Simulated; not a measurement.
# What a change does: single-point calculation on GaBi

System: GaBi (F-43m, 2 atoms in the cell).
Method of run 1: DFT PBEsol, scalar-relativistic, plane waves, PAW, no spin polarisation.

The structure was made by swapping elements on the sites of another compound; it need not be a known phase. Text and figures count atoms from 1; the logs count them from 0 in places.

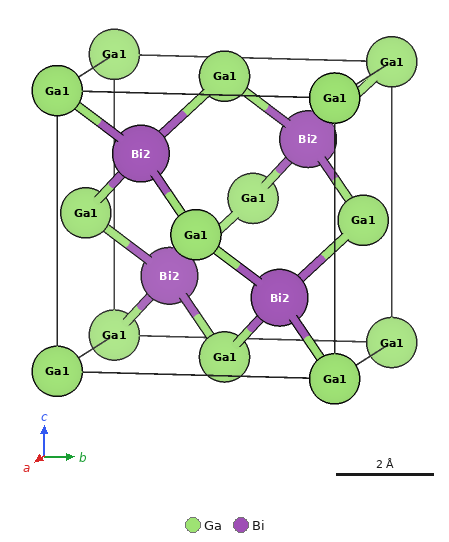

**Figure 1.** The input geometry (ball-and-stick view of the cell 4 times as large as that of the calculation, set on its symmetry axes, seen slightly off an axis; atoms are numbered from 1 in the order of the input). Near neighbours in the crystal (not all of them lie inside the picture): Ga has 4 Bi at 2.55 Å; Bi has 4 Ga at 2.55 Å.

**The input, run 1**
```yaml
crystal:
  lattice:
    - [0.0, 2.9437329831, 2.9437329831]
    - [2.9437329831, 0.0, 2.9437329831]
    - [2.9437329831, 2.9437329831, 0.0]
  atoms:
    - { symbol: Ga, position: [0.0, 0.0, 0.0] }
    - { symbol: Bi, position: [0.75, 0.75, 0.75] }
basis:
  ecutwfc: 420
kpoints:
  mp_grid: { grid: [12, 12, 12] }
hamiltonian:
  xc: pbesol
scf:
  occupations: { method: gaussian, width: 0.1 }
output:
  forces: true
  stress: true
  eigenvalues: true
```

Hardware: 1 thread of an Arm (aarch64) CPU, shared host.

**Output, shortened to warnings, some set-up lines, iterations and results (run 1)**
```
Basis set: ecut = 420 eV, 965 PW (Γ), exchange–correlation on 60×60×60 points (8 copies of the dense FFT grid, shifted against one another)
Symmetry: 24 space group operations
k-points: 72 of 1728 (time reversal used)
Initial density: superposition of atomic densities (neutral atoms: chi_scale 0, normalization atom), corrected by the library's trained network
[...]
SCF iter   1: F=—  HF=-15984.618687 eV  |F-HF|=—  |Δ(HF+E_count)|=         —  Δρ=2.41e-3  dr2=3.58e-3  ethr=1.77e-3  ⟨swp⟩=5.3  Hψ=5891  notcnv=0
SCF iter   2: F=—  HF=-15984.618766 eV  |F-HF|=—  |Δ(HF+E_count)|=   7.86e-5  Δρ=1.23e-3  dr2=1.54e-3  ethr=1.28e-5  ⟨swp⟩=2.0  Hψ=2459  notcnv=0
SCF iter   3: F=—  HF=-15984.618812 eV  |F-HF|=—  |Δ(HF+E_count)|=   4.61e-5  Δρ=7.72e-4  dr2=6.04e-4  ethr=5.50e-6  ⟨swp⟩=2.2  Hψ=2048  notcnv=0
SCF iter   4: F=—  HF=-15984.618841 eV  |F-HF|=—  |Δ(HF+E_count)|=   2.90e-5  Δρ=3.20e-4  dr2=9.29e-5  ethr=2.16e-6  ⟨swp⟩=2.0  Hψ=1943  notcnv=0
SCF iter   5: F=—  HF=-15984.618888 eV  |F-HF|=—  |Δ(HF+E_count)|=   4.67e-5  Δρ=7.40e-5  dr2=3.35e-6  ethr=3.32e-7  ⟨swp⟩=2.0  Hψ=1594  notcnv=0
SCF iter   6: F=—  HF=-15984.618890 eV  |F-HF|=—  |Δ(HF+E_count)|=   2.81e-6  Δρ=1.95e-5  dr2=2.77e-7  ethr=1.20e-8  ⟨swp⟩=2.6  Hψ=1938  notcnv=0
SCF iter   7: F=-15984.618891 eV  HF=-15984.618891 eV  |F-HF|=2.04e-8  |Δ(HF+E_count)|=   3.40e-7  Δρ=6.20e-6  dr2=3.45e-8  ethr=3.57e-10  ⟨swp⟩=6.1  Hψ=6103  notcnv=0
SCF 1 converged in 7 iterations: F = -15984.618891 eV  dr2 = 3.45e-8
SCF converged after 7 iterations
Free energy (F): -15984.618891 eV
Harris-Foulkes:  -15984.618891 eV  (|F-HF|=2.04e-8)
Internal energy: -15984.618072 eV  (E = F + TS)
E sigma→0 (E₀):  -15984.618481 eV
Entropy (-TS):   -0.000819 eV (-0.409 meV/atom)
Fermi energy:    10.786178 eV
--- Per-component energies (eV) ---
  E_band       = -133.765796
  E_kinetic    = 425.235069
  E_local      = -3607.319044  (includes V_loc(G=0)·N_el)
  E_nonlocal   = 984.589214
  E_hartree    = 1481.732716
  E_xc         = -220.870491
  E_vxc        = -205.149113  (∫ρ·V_xc dr)
  E_paw        = -12457.364798  (= ΣΔE_a)
  E_vpaw       = -694.586328  (= ΣTr[D̂ρ^β])
  E_aug_tail   = -0.000562  (compensation charges beyond the density's cutoff)
  E_ewald      = -2591.572907
  E_core_change = 0.952730  (= ΣΔE_core)
  E_smearing   = -0.000819  (= −TS)
  E_closure    = -0.000000  (closes the sum)
  Σ components = -15984.618891   (vs F -15984.618891, Δ=0.00e0)
--- Forces (eV/Å), atoms counted from 1 ---
  atom   1  Ga    -0.00000000    -0.00000000    -0.00000000
  atom   2  Bi     0.00000000     0.00000000    -0.00000000
  max |Σ_I F_I| component: 1.85e-17 eV/Å
--- Stress (GPa, compression-positive) ---
       15.226051      -0.000000       0.000000
       -0.000000      15.226051       0.000000
        0.000000       0.000000      15.226051
  P = ⅓ Tr σ = 15.2261 GPa (152.261 kbar)
```

Run 2 used a changed input.

**The two runs side by side**

```tsv
quantity	run 1	run 2
outcome	converged	converged
free energy per atom (eV)	−7992.3094	−7992.2856
energy per atom, smearing taken to zero (eV)	−7992.3092	−7992.2853
gap on the mesh (eV)	0.00	0.00
pressure (GPa)	15.23	15.40
largest force (eV/Å)	0.000	0.000
SCF iterations	7	6
irreducible k-points	72	16
plane waves at Γ	965	965
wall time (shared host)	4.7 s	1.4 s
```

What was changed in the input?

The change (lines with − go, lines with + come):
```diff
-  mp_grid: { grid: [12, 12, 12] }
+  mp_grid: { grid: [6, 6, 6] }
```

The free energy of run 2 is 23.9 meV per atom higher, which measures how much it depends on this numerical setting. The pressure goes from 15.23 to 15.40 GPa. The SCF takes 6 iterations against 7. The irreducible k-points go from 72 to 16.

**Output, shortened to warnings, some set-up lines, iterations and results (run 2)**
```
Basis set: ecut = 420 eV, 965 PW (Γ), exchange–correlation on 60×60×60 points (8 copies of the dense FFT grid, shifted against one another)
Symmetry: 24 space group operations
k-points: 16 of 216 (time reversal used)
Initial density: superposition of atomic densities (neutral atoms: chi_scale 0, normalization atom), corrected by the library's trained network
[...]
SCF iter   1: F=—  HF=-15984.570886 eV  |F-HF|=—  |Δ(HF+E_count)|=         —  Δρ=2.17e-3  dr2=2.56e-3  ethr=1.77e-3  ⟨swp⟩=5.3  Hψ=1320  notcnv=0
SCF iter   2: F=—  HF=-15984.570969 eV  |F-HF|=—  |Δ(HF+E_count)|=   8.26e-5  Δρ=6.67e-4  dr2=2.09e-4  ethr=9.16e-6  ⟨swp⟩=2.2  Hψ=632  notcnv=0
SCF iter   3: F=—  HF=-15984.571091 eV  |F-HF|=—  |Δ(HF+E_count)|=   1.22e-4  Δρ=3.53e-4  dr2=5.78e-5  ethr=7.47e-7  ⟨swp⟩=2.0  Hψ=431  notcnv=0
SCF iter   4: F=—  HF=-15984.571148 eV  |F-HF|=—  |Δ(HF+E_count)|=   5.67e-5  Δρ=1.12e-4  dr2=6.42e-6  ethr=2.06e-7  ⟨swp⟩=2.0  Hψ=431  notcnv=0
SCF iter   5: F=-15984.571152 eV  HF=-15984.571152 eV  |F-HF|=7.63e-8  |Δ(HF+E_count)|=   3.95e-6  Δρ=1.97e-5  dr2=9.93e-8  ethr=2.29e-8  ⟨swp⟩=2.0  Hψ=431  notcnv=0
SCF iter   6: F=-15984.571152 eV  HF=-15984.571152 eV  |F-HF|=4.51e-10  |Δ(HF+E_count)|=   1.01e-7  Δρ=2.27e-6  dr2=1.15e-9  ethr=3.55e-10  ⟨swp⟩=4.0  Hψ=1249  notcnv=0
SCF 1 converged in 6 iterations: F = -15984.571152 eV  dr2 = 1.15e-9
SCF converged after 6 iterations
Free energy (F): -15984.571152 eV
Harris-Foulkes:  -15984.571152 eV  (|F-HF|=4.51e-10)
Internal energy: -15984.569850 eV  (E = F + TS)
E sigma→0 (E₀):  -15984.570501 eV
Entropy (-TS):   -0.001301 eV (-0.651 meV/atom)
Fermi energy:    10.771618 eV
--- Per-component energies (eV) ---
  E_band       = -133.453442
  E_kinetic    = 425.370496
  E_local      = -3607.667916  (includes V_loc(G=0)·N_el)
  E_nonlocal   = 984.606881
  E_hartree    = 1482.055198
  E_xc         = -220.855998
  E_vxc        = -205.138944  (∫ρ·V_xc dr)
  E_paw        = -12457.457773  (= ΣΔE_a)
  E_vpaw       = -694.734696  (= ΣTr[D̂ρ^β])
  E_aug_tail   = -0.000562  (compensation charges beyond the density's cutoff)
  E_ewald      = -2591.572907
  E_core_change = 0.952730  (= ΣΔE_core)
  E_smearing   = -0.001301  (= −TS)
  E_closure    = -0.000000  (closes the sum)
  Σ components = -15984.571152   (vs F -15984.571152, Δ=0.00e0)
--- Forces (eV/Å), atoms counted from 1 ---
  atom   1  Ga    -0.00000000     0.00000000     0.00000000
  atom   2  Bi     0.00000000     0.00000000    -0.00000000
  max |Σ_I F_I| component: 1.91e-17 eV/Å
--- Stress (GPa, compression-positive) ---
       15.396468       0.000000      -0.000000
        0.000000      15.396468       0.000000
        0.000000       0.000000      15.396468
  P = ⅓ Tr σ = 15.3965 GPa (153.965 kbar)
```

For both runs: Spin–orbit coupling is left out, which matters for Bi. For run 1: The cell is under a pressure of 15.2 GPa at this level, so it is not at its volume of zero pressure. For run 2: The cell is under a pressure of 15.4 GPa at this level, so it is not at its volume of zero pressure.
